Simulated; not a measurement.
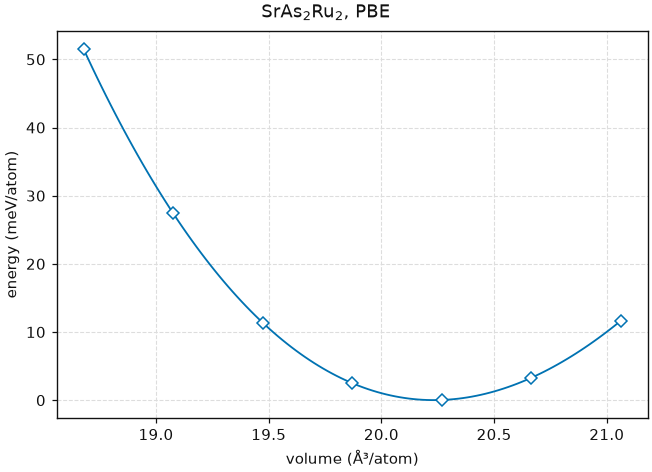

The figure shows the energy against volume for SrAs₂Ru₂, space group I4/mmm (No. 139).

The given structure:
```cif
data_structure
_symmetry_space_group_name_H-M 'P 1'
_symmetry_Int_Tables_number 1
_cell_length_a 6.4195
_cell_length_b 6.4195
_cell_length_c 6.4195
_cell_angle_alpha 142.049
_cell_angle_beta 142.049
_cell_angle_gamma 54.755
_cell_volume 99.35
loop_
_atom_site_label
_atom_site_type_symbol
_atom_site_fract_x
_atom_site_fract_y
_atom_site_fract_z
_atom_site_occupancy
Ru1 Ru 0.75000 0.25000 0.50000 1
Ru2 Ru 0.25000 0.75000 0.50000 1
Sr1 Sr 0.00000 0.00000 0.00000 1
As1 As 0.35678 0.35678 0.00000 1
As2 As 0.64322 0.64322 0.00000 1
```

How it was computed, with an electronic-structure code: plane-wave DFT, no spin polarisation; energies at scaled volumes of the given cell, shape and fractions fixed, counted from the fit's minimum, third-order Birch-Murnaghan fit. Level: PBE.

- k mesh: 9×9×9
- occupations: Fermi–Dirac
- smearing width: 0.05 eV
- potentials: built-in PAW
- wave cutoff: 420 eV
- density cutoff: 1680 eV

From this curve and the settings, what does the calculation give for the pressure at the same points?

The pressure falls from 11.47 GPa at volume 18.68 Å³/atom to −4.33 GPa at 21.06 Å³/atom, and changes sign near 20.24 Å³/atom.

```csv
volume (Å³/atom),pressure (GPa)
18.68,11.47
19.08,8.04
19.47,4.97
19.87,2.24
20.27,-0.20
20.67,-2.39
21.06,-4.33
```

Limits of the calculation: the atomic fractions, and in a volume scan the shape, are frozen while scaling, which makes layered, chain and framework solids too stiff.

The PBE equation of state behind this (5 atoms in its input) took 83 s of wall time on 2 threads of Arm Neoverse V1. The host was shared with other jobs. The program was a development build.
